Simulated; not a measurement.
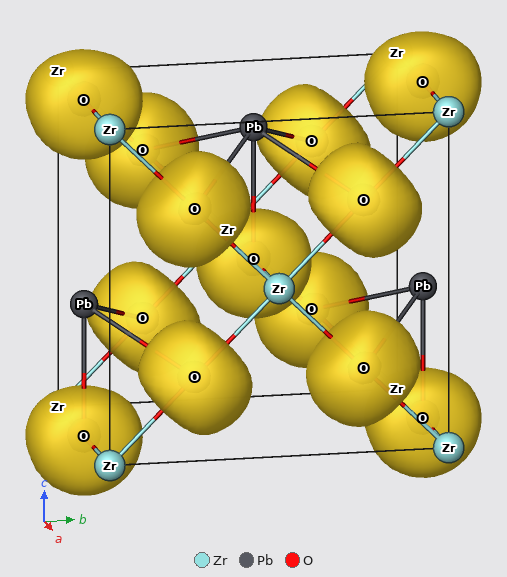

The picture shows: ZrPbO3. Isosurface of the electron localisation function at 0.6 (yellow), seen slightly off an axis. Core shells and regions of very low density are left out. Sticks mark near contacts.

Space group Amm2; a structure from a database of computed crystals, not necessarily the ambient phase; changed on purpose from its base cell (atom 2 (Pb) moved by (-0.450, -0.450) A along x and z); not relaxed (largest force 1.8 eV/Å).

Theory: DFT r2SCAN, scalar-relativistic, plane waves, PAW.

**Describe the localisation domains.**

The surface consists of six regions wrapped around O (the valence shell of each), counted in one cell of 10 atoms. Any copies at cell faces, edges or corners count once.

Values along the shortest contacts:
Zr–O (2.10 Å): the ELF peaks at about 0.85 in the valence shell of O, 0.6 Å from its nucleus, and drops to about 0.20 between the two atoms: no localised pair shows between them. Pb–O (2.34 Å): the ELF peaks at about 0.80 in the valence shell of O, 0.6 Å from its nucleus, and drops to about 0.15 between the two atoms.

**Does the calculation give a band gap?**

It is gapped, with a Kohn–Sham gap of 3.2 eV on the k-point mesh (the band edges may lie off the mesh, which would make the gap smaller).

Timing: the r2SCAN single point behind this (5 atoms in its input) needed 21 s of wall time on one thread of virtual AMD Turin (Zen 5), with a peak memory of 0.55 GiB. The command was `dft run input.yaml --threads 1 --pin off --max-ram 2560MiB --backend cpu --events-out ev --progress --plain --runs-dir out`. The host was shared with other jobs. The program was a development build.
